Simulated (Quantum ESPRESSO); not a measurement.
**A series of single points on TiNb**

System: TiNb (Cmmm, 2 atoms in the cell).
Method: Kohn-Sham DFT of a periodic cell, PBEsol, GBRV 1.5 PBEsol, no spin polarisation (Quantum ESPRESSO 7.5).

The 7 runs differ only in the geometry, by an even scaling of the cell at fixed fractional positions. The structure derives from a Materials Project entry.

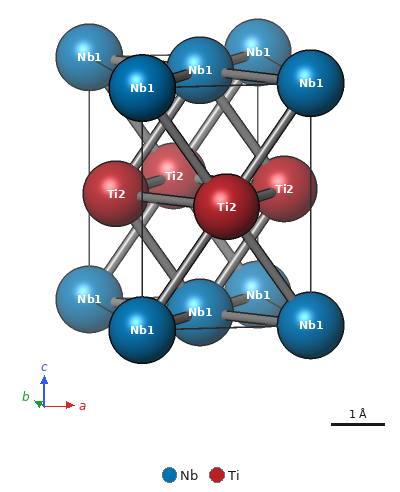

Figure 1. The structure of run 4 (ball-and-stick view of the cell 2 times as large as that of the calculation, set on its symmetry axes, seen slightly off an axis; atoms are numbered from 1 in the order of the input). An atom can appear more than once, as a periodic image.

**Input file of run 4**
```
&CONTROL
  calculation = 'scf'
  prefix = 'pwscf'
  outdir = './tmp'
  pseudo_dir = './pseudo'
  tprnfor = .true.
  tstress = .true.
  disk_io = 'low'
/
&SYSTEM
  ibrav = 0
  celldm(1) = 8
  nat = 2
  ntyp = 2
  ecutwfc = 45
  ecutrho = 360
  nbnd = 19
  occupations = 'smearing'
  smearing = 'fd'
  degauss = 0.00367493
/
&ELECTRONS
  conv_thr = 4d-10
  electron_maxstep = 120
  mixing_beta = 0.5
/
ATOMIC_SPECIES
Nb    92.9064 nb_pbesol_v1.uspp.F.UPF
Ti    47.8670 ti_pbesol_v1.4.uspp.F.UPF
CELL_PARAMETERS alat
  0.3876311177497  -0.5475588806169   0.0000000000000
  0.3876311177497   0.5475588806169   0.0000000000000
  0.0000000000000   0.0000000000000   1.0974456841386
ATOMIC_POSITIONS crystal
Nb     0.0000000000    0.0000000000    0.0000000000
Ti     0.5000000000    0.5000000000    0.5000000000
K_POINTS automatic
10 10 6 0 0 0
```

**File pp_density.in of run 4**
```
&INPUTPP
  prefix = 'pwscf'
  outdir = './tmp'
  filplot = 'density.dat'
  plot_num = 0
/
&PLOT
  nfile = 1
  filepp(1) = 'density.dat'
  iflag = 3
  output_format = 6
  fileout = 'density.cube'
/
```

**File pp_potential.in of run 4**
```
&INPUTPP
  prefix = 'pwscf'
  outdir = './tmp'
  filplot = 'potential.dat'
  plot_num = 11
/
&PLOT
  nfile = 1
  filepp(1) = 'potential.dat'
  iflag = 3
  output_format = 6
  fileout = 'potential.cube'
/
```

Command:
```bash
OMP_NUM_THREADS=1 mpirun -n 2 pw.x -nk 2 -in pw.in > pw.out
OMP_NUM_THREADS=1 mpirun -n 1 pp.x -in pp_density.in > pp_density.out
OMP_NUM_THREADS=1 mpirun -n 1 pp.x -in pp_potential.in > pp_potential.out
```

Lattice vectors (Å) and fractional positions of run 4:
```
   1.641004   -2.318045    0.000000
   1.641004    2.318045    0.000000
   0.000000    0.000000    4.645946
Nb  0.000000  0.000000  0.000000
Ti  0.500000  0.500000  0.500000
```

Run 5 has the same physical settings and fractional positions; its lattice vectors (Å) are:
```
   1.651872   -2.333397    0.000000
   1.651872    2.333397    0.000000
   0.000000    0.000000    4.676715
```

**Results, with one run withheld**

| run | volume per atom (Å³) | free energy per atom, from the lowest run given (meV) | pressure (GPa) |
| --- | --- | --- | --- |
| 1 | 16.612 | 2.40 | 2.51 |
| 2 | 16.966 | 0.00 | −0.63 |
| 3 | 17.319 | 4.22 | −3.50 |
| 4 | 17.673 | 14.47 | −6.09 |
| 5 | 18.026 | ? | ? |
| 6 | 18.380 | 50.96 | −10.64 |
| 7 | 18.733 | 76.26 | −12.59 |

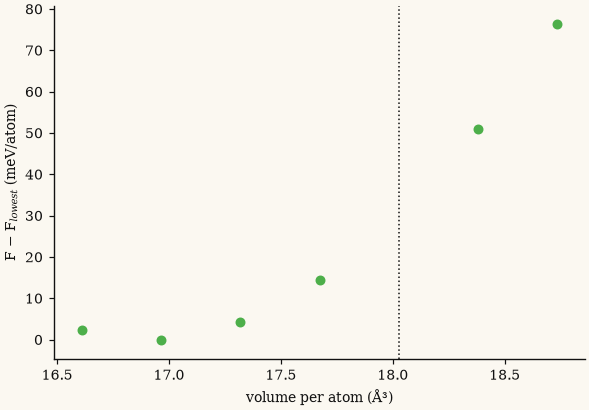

Figure 2. Free energy per atom of the runs given; the dotted line marks run 5.

Fit the runs given and predict run 5.

A cubic polynomial in V^(−2/3) (the Birch–Murnaghan form), fitted to the 6 runs given, misses them by at most 0.01 meV per atom. With x = V^(−2/3) − 0.14786 Å⁻², it reads F = 11.495 − 5928 x + 7.6529e+05 x² − 1.4759e+06 x³ (meV per atom). At run 5 it gives 30.18 meV per atom, and the run itself gives 30.20. The slope of the fit gives a pressure −dF/dV of −8.30 GPa there, and the run prints −8.47 GPa. The two needn't agree exactly: the fit is approximate, and the printed stress carries an error of its own. The fit has its minimum at 16.912 Å³ per atom, where V d²F/dV² gives 145 GPa. Cell shape and fractional positions are held, so this is the stiffness under even scaling; the relaxed bulk modulus wasn't computed.

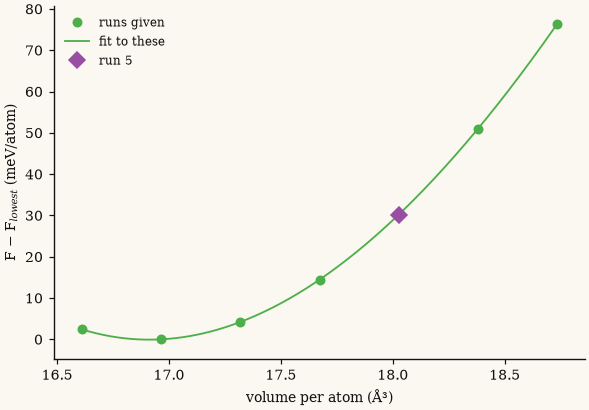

Figure 3. The fit and the withheld run.

**Some lines of the output (run 5)**
```
[...]
     total energy              =    -237.05540346 Ry
     total energy              =    -237.06356574 Ry
     total energy              =    -237.06369260 Ry
     total energy              =    -237.06378887 Ry
     total energy              =    -237.06387705 Ry
     total energy              =    -237.06387512 Ry
     total energy              =    -237.06388137 Ry
     total energy              =    -237.06388169 Ry
     total energy              =    -237.06388170 Ry
     the Fermi energy is    15.1288 ev
!    total energy              =    -237.06388171 Ry
     The total energy is F=E-TS. E is the sum of the following terms:
     Computing stress (Cartesian axis) and pressure
          total   stress  (Ry/bohr**3)                   (kbar)     P=      -84.68
```

Notes on the run: negative rho.

Cost: 7 timed runs behind this (PBEsol single point; inputs of 2 atoms) took 28 to 34 s of wall time each (median 32 s), on 2 MPI ranks of Arm Neoverse V2. The hosts were shared with other jobs, which can slow a run.
